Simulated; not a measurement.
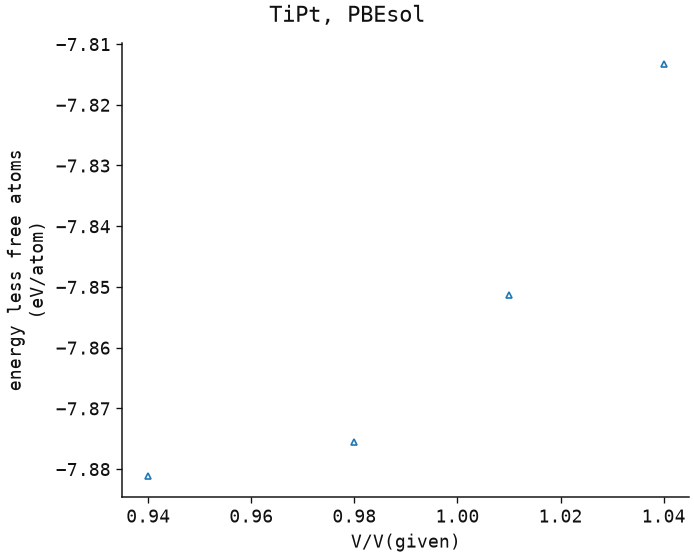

The figure shows the energy less free atoms against V/V(given) for TiPt, space group Pm-3m (No. 221).

The given structure:
```xyz
2
Lattice="3.1920 0.0000 0.0000 0.0000 3.1920 0.0000 0.0000 0.0000 3.1920" Properties=species:S:1:pos:R:3 pbc="T T T"
Ti    1.5960    1.5960    1.5960
Pt    0.0000    0.0000    0.0000
```

Calculation: periodic Kohn-Sham DFT of a crystal at fixed atoms, scaled to the stated factor times the given cell; pressure positive in compression, energy less spherical unpolarised free atoms. Level: PBEsol.

method all-electron LAPW; relativity scalar; k mesh 10×10×10; occupations Fermi–Dirac; smearing width 0.05 eV; basis error target 0.5 (meV/atom); nucleus Gaussian.

V(given) is 16.26 Å³/atom.

From this curve and the settings, what does the calculation give for the pressure at the same points?

The pressure falls from 2.9 GPa at V/V(given) 0.94 to −14.6 GPa at 1.04, and changes sign near 0.95.

```json
{"V/V(given)": "0.94", "pressure (GPa)": "2.9"}
{"V/V(given)": "0.98", "pressure (GPa)": "-5.3"}
{"V/V(given)": "1.01", "pressure (GPa)": "-10.4"}
{"V/V(given)": "1.04", "pressure (GPa)": "-14.6"}
```

Keep in mind: no spin-orbit coupling on heavy atoms.

Time and hardware: 4 timed runs behind this (inputs of 2 atoms) took 23 to 24 s of wall time each, on one thread of Arm Neoverse V2. Launch command: `dft run input.yaml --threads 1 --pin off --max-ram 3072MiB --backend cpu --events-out ev --progress --plain --runs-dir out`. The hosts were shared with other jobs. The program was a development build.
